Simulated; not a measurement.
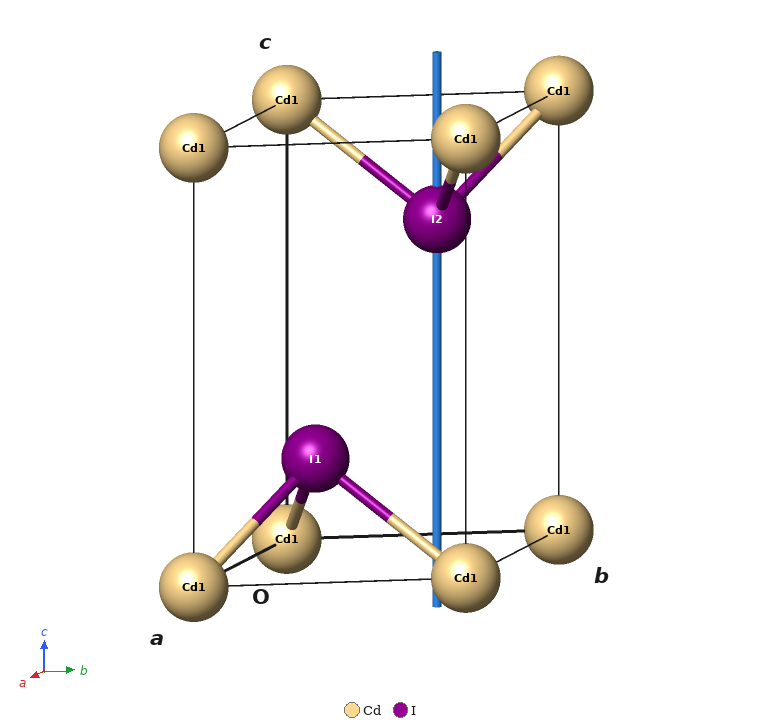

For CdI₂, a calculation's input that goes back to an entry of the Crystallography Open Database (an earlier step may have relaxed or displaced it): the coloured rod is the axis of a symmetry operation of the crystal. The drawing is computed from the coordinates (standard cell, symmetry found to 0.002 Å).

a = 4.244 Å, b = 4.244 Å, c = 6.859 Å, α = 90.00°, β = 90.00°, γ = 120.00°.

```tsv
atom	x	y	z
Cd1	0.0000	0.0000	0.0000
I1	0.6667	0.3333	0.2492
I2	0.3333	0.6667	0.7508
```

Take the operation x, y, z → −x+y, −x+1, z.

### What kind of operation is it, and where does it lie?

It is a 3-fold rotation, about the line along [0 0 1] through (1/3, 2/3, 1/2).

### Onto which atom does it carry each atom (up to whole multiples of a, b and c)?

Cd1 → Cd1, I1 → I1, I2 → I2.

Time and hardware: the PBEsol single point behind this (18 atoms in its input) needed 8 s (wall time) on 4 threads (processor not recorded). The program was a development build.
